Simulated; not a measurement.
# Energy of Al along a shift of atoms along one path

System: Al (P-3m1, 2 atoms in the cell).
Method: DFT PBE+D3(BJ), scalar-relativistic, plane waves, PAW, no spin polarisation.

The 5 runs differ only in the geometry, by a shift of atoms along one path in a fixed cell. The shift s is measured from run 3: Al1 moves along the Cartesian direction (0.00, 1.00, 0.00). The structure derives from a Materials Project entry.

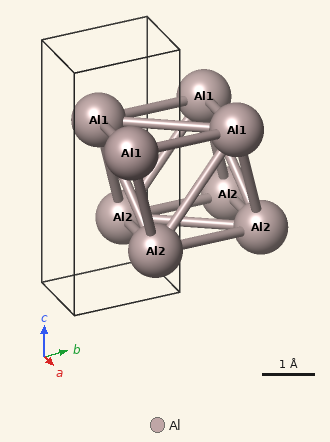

Figure 1. The structure of run 3 (ball-and-stick view of the cell of the calculation, repeated 2 × 2 × 1, seen slightly off an axis; atoms are numbered from 1 in the order of the input).

### Input of run 3
```yaml
crystal:
  lattice:
    - [2.8124553515, 0.0, 0.0]
    - [-1.4062276757, 2.4356577814, 0.0]
    - [0.0, 0.0, 4.86685]
  atoms:
    - { symbol: Al, position: [0.6666666667, 0.3333333333, 0.7294528288] }
    - { symbol: Al, position: [0.3333333333, 0.6666666667, 0.25] }
basis:
  ecutwfc: 300.0
kpoints:
  mp_grid: { grid: [18, 18, 10] }
hamiltonian:
  xc: pbe
  dispersion: d3bj
scf:
  occupations: { method: gaussian, width: 0.15 }
output:
  forces: true
  stress: true
  eigenvalues: true
```

Command:
```bash
dft run input.yaml --threads 1 --pin off --max-ram 2560MiB --backend cpu --events-out ev --progress --plain --runs-dir out
```

Lattice vectors (Å) and fractional positions of run 3:
```
   2.812455    0.000000    0.000000
  -1.406228    2.435658    0.000000
   0.000000    0.000000    4.866850
Al  0.666667  0.333333  0.729453
Al  0.333333  0.666667  0.250000
```

Run 4 differs from it as follows:
```diff
-    - { symbol: Al, position: [0.6666666667, 0.3333333333, 0.7294528288] }
+    - { symbol: Al, position: [0.6871950021, 0.3743900043, 0.7294528288] }
```

### Results, with one run withheld

| run | shift s of Al1 (Å) | free energy per atom, from the lowest run given (meV) | pressure (GPa) | force along the path (eV/Å) |
| --- | --- | --- | --- | --- |
| 1 | −0.2000 | 9.72 | −2.22 | 0.205 |
| 2 | −0.1000 | 2.29 | −2.46 | 0.095 |
| 3 | 0.0000 | 0.00 | −2.53 | 0.000 |
| 4 | 0.1000 | ? | ? | ? |
| 5 | 0.2000 | 7.01 | −2.32 | −0.125 |

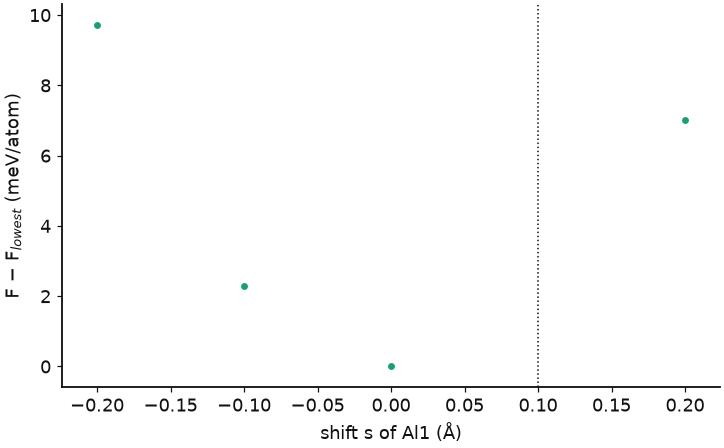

Figure 2. Free energy per atom of the runs given; the dotted line marks run 4.

What should run 4 give?

A quadratic polynomial in the coordinate, fitted to the 4 runs given, misses them by at most 0.28 meV per atom. With x = s + 0.0250, it reads F = 0.085185 − 17.101 x + 213.48 x² (meV per atom). At run 4 it gives 1.28 meV per atom, and the run itself gives 1.94. The slope of the fit gives a force −dF/ds of −0.073 eV/Å along the path (summed over the atoms that move), and the printed forces give −0.074 eV/Å. The fit has its minimum at s = 0.0151 Å. So low a polynomial doesn't follow these energies more closely.

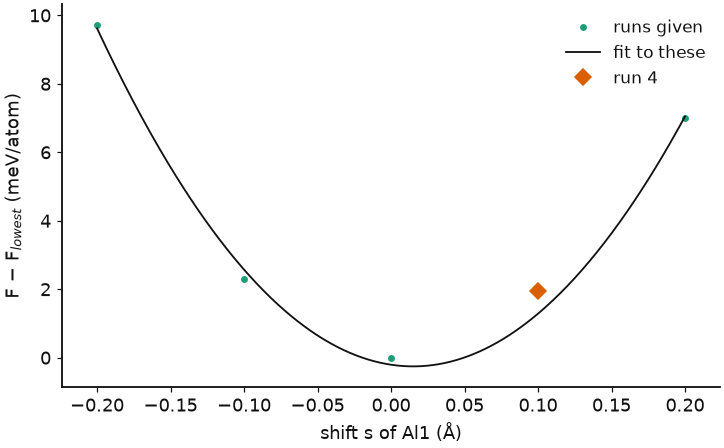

Figure 3. The fit and the withheld run.

### Output, shortened to warnings, some set-up lines, iterations and results (run 4)
```
Warning: basis.ecutwfc = 300 eV is below the records' recommended 420 eV, and the density's cutoff is lower with it unless basis.ecutrho_ratio is high enough to keep the records' density cutoff: compare with a run at a higher cutoff
Basis set: ecut = 300 eV, 373 PW (Γ), exchange–correlation on 32×32×60 points (8 copies of the dense FFT grid, shifted against one another)
Symmetry: 4 space group operations
k-points: 866 of 3240
Initial density: superposition of atomic densities (neutral atoms: chi_scale 0, normalization atom), corrected by the library's trained network
[...]
SCF iter   1: F=—  HF=-1075.524954 eV  |F-HF|=—  |Δ(HF+E_count)|=         —  Δρ=1.77e-3  dr2=9.13e-4  ethr=1.77e-3  ⟨swp⟩=5.2  Hψ=47818  notcnv=0
SCF iter   2: F=—  HF=-1075.525084 eV  |F-HF|=—  |Δ(HF+E_count)|=   1.30e-4  Δρ=1.05e-3  dr2=3.45e-4  ethr=1.52e-5  ⟨swp⟩=1.1  Hψ=13156  notcnv=0
SCF iter   3: F=—  HF=-1075.525096 eV  |F-HF|=—  |Δ(HF+E_count)|=   1.20e-5  Δρ=6.78e-5  dr2=1.98e-6  ethr=5.75e-6  ⟨swp⟩=1.2  Hψ=6248  notcnv=0
SCF iter   4: F=—  HF=-1075.525020 eV  |F-HF|=—  |Δ(HF+E_count)|=   7.57e-5  Δρ=3.53e-5  dr2=1.21e-6  ethr=3.29e-8  ⟨swp⟩=2.2  Hψ=7955  notcnv=0
SCF iter   5: F=-1075.525020 eV  HF=-1075.525020 eV  |F-HF|=1.93e-8  |Δ(HF+E_count)|=   1.32e-7  Δρ=1.10e-5  dr2=6.54e-8  ethr=2.02e-8  ⟨swp⟩=1.5  Hψ=6789  notcnv=0
SCF iter   6: F=-1075.525020 eV  HF=-1075.525020 eV  |F-HF|=2.40e-9  |Δ(HF+E_count)|=   1.45e-8  Δρ=3.55e-6  dr2=7.03e-9  ethr=1.09e-9  ⟨swp⟩=2.6  Hψ=20643  notcnv=0
SCF 1 converged in 6 iterations: F = -1075.525020 eV  dr2 = 7.03e-9
SCF converged after 6 iterations
Free energy (F): -1075.525020 eV
Harris-Foulkes:  -1075.525020 eV  (|F-HF|=2.40e-9)
Internal energy: -1075.515433 eV  (E = F + TS)
E sigma→0 (E₀):  -1075.520226 eV
Entropy (-TS):   -0.009587 eV (-4.794 meV/atom)
Fermi energy:    7.817723 eV
--- Per-component energies (eV) ---
  E_band       = 20.673624
  E_kinetic    = 45.255424
  E_local      = 18.897165  (includes V_loc(G=0)·N_el)
  E_nonlocal   = 20.888367
  E_hartree    = 0.372513
  E_xc         = -79.370349
  E_vxc        = -57.786270  (∫ρ·V_xc dr)
  E_paw        = -934.673761  (= ΣΔE_a)
  E_vpaw       = -7.325991  (= ΣTr[D̂ρ^β])
  E_aug_tail   = -0.000014  (compensation charges beyond the density's cutoff)
  E_ewald      = -146.219036
  E_disp       = -0.665742  (pairwise vdW)
  E_smearing   = -0.009587  (= −TS)
  E_closure    = 0.000000  (closes the sum)
  Σ components = -1075.525020   (vs F -1075.525020, Δ=0.00e0)
--- Forces (eV/Å), atoms counted from 1 ---
  atom   1  Al    -0.00000000    -0.07403516     0.41721585
  atom   2  Al     0.00000000     0.07403516    -0.41721585
  max |Σ_I F_I| component: 0.00e0 eV/Å
--- Stress (GPa, compression-positive) ---
       -1.831025       0.000000      -0.000000
        0.000000      -1.809310      -0.285429
       -0.000000      -0.285428      -3.780377
  P = ⅓ Tr σ = -2.4736 GPa (-24.736 kbar)
```

The program warns: the cutoff is below the recommended one.

Timing: 5 timed runs behind this (PBE+D3(BJ) single point; inputs of 2 atoms) took 1.1 to 2.8 s of wall time each (median 2.7 s), on one thread of AMD EPYC 9R45 (Zen 5). The hosts were shared with other jobs. The program was a development build.
